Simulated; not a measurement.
# TlS: what the fields show

Input

```
crystal:
  lattice:
    - [4.1539683947, 0.0, 0.0]
    - [-2.0769841974, 3.5974421563, 0.0]
    - [0.0, 0.0, 10.0966859356]
  atoms:
    - { symbol: Tl, position: [0.326572993, 0.0, 0.6666666667] }
    - { symbol: Tl, position: [0.673427007, 0.673427007, 0.0] }
    - { symbol: Tl, position: [0.0, 0.326572993, 0.3333333333] }
    - { symbol: S, position: [0.3409465794, 0.0, 0.1666666667] }
    - { symbol: S, position: [0.6590534206, 0.6590534206, 0.5] }
    - { symbol: S, position: [0.0, 0.3409465794, 0.8333333333] }
basis:
  ecutwfc: 420
kpoints:
  mp_grid: { grid: [12, 12, 4] }
hamiltonian:
  xc: pbe
scf:
  occupations: { method: gaussian, width: 0.1 }
output:
  forces: true
  stress: true
  eigenvalues: true
  write_density: true
  write_potential: true
  elf: true
  volumetric_format: npy
relax:
  adjacent_minimum: "off"
  f_tol: 0.01
  max_steps: 60
  cell: { stress_tol: 0.1 }
```

Command:

```sh
dft run input.yaml --threads 1 --pin off --max-ram 2560MiB --backend cpu --events-out ev --progress --plain --runs-dir out
```

The fields are those of the relaxed geometry.

Space group Fm-3m; a cell that goes back to a database of computed crystals (as listed there, or changed since), not necessarily the ambient phase; computed without spin polarisation.

Computed with an electronic-structure code, DFT PBE, scalar-relativistic, plane waves, PAW.

The density is the valence pseudo-density of a PAW calculation; it isn't the true density close to the nuclei.

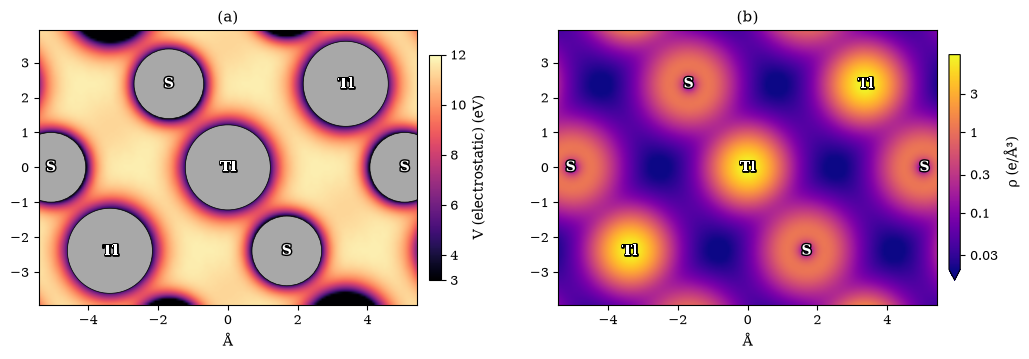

Figure 1. (a) electrostatic potential energy of an electron; (b) valence electron density on the (110) plane of the calculation cell. Grey discs cover the atomic cores in the potential map.

**What does the map show?**

Atoms in the plane: Tl and S. Tl–S (2.93 Å): ρ is about 0.23 e/Å³ halfway. Between the atoms the lowest density in this plane is 0.02 e/Å³. Outside the cores the potential energy rises away from the atoms and is highest about 2.5 Å from the nearest atoms; its zero is arbitrary.

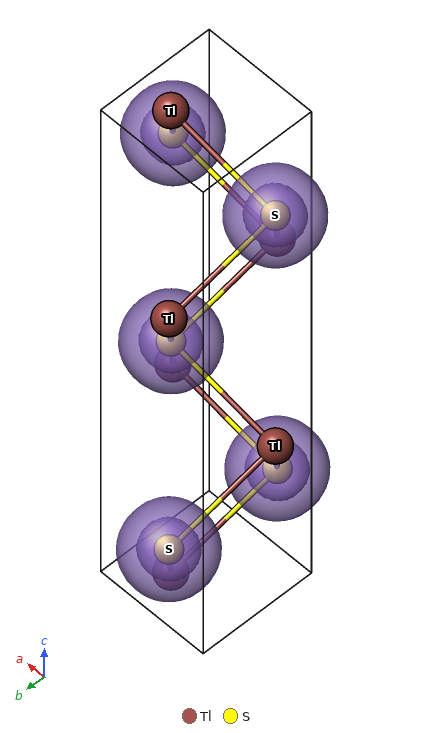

Figure 2. Isosurface of the ELF at 0.8 (purple), seen at an oblique angle. Only the valence region is drawn (cores and ρ < 0.01 e/Å³ removed). Sticks mark near contacts.

**Where are the electrons localised?**

The surface consists of three regions wrapped around S (the valence shell of each), counted in one cell of 6 atoms. Regions shared between cells count once. Profiles from the grid: Tl–S (2.93 Å): the ELF peaks at about 0.85 in the valence shell of S, 0.8 Å from its nucleus, and drops to about 0.20 between the two atoms.

**Metal or insulator at this level of theory?**

It is gapless in this calculation (a metal or semimetal).

The PBE cell relaxation behind this (6 atoms in its input) took 1.8 min of wall time on one thread of Intel Xeon Platinum 8259CL (Skylake/Cascade Lake), with a peak memory of 0.62 GiB. The host was shared with other jobs. The program was a development build.
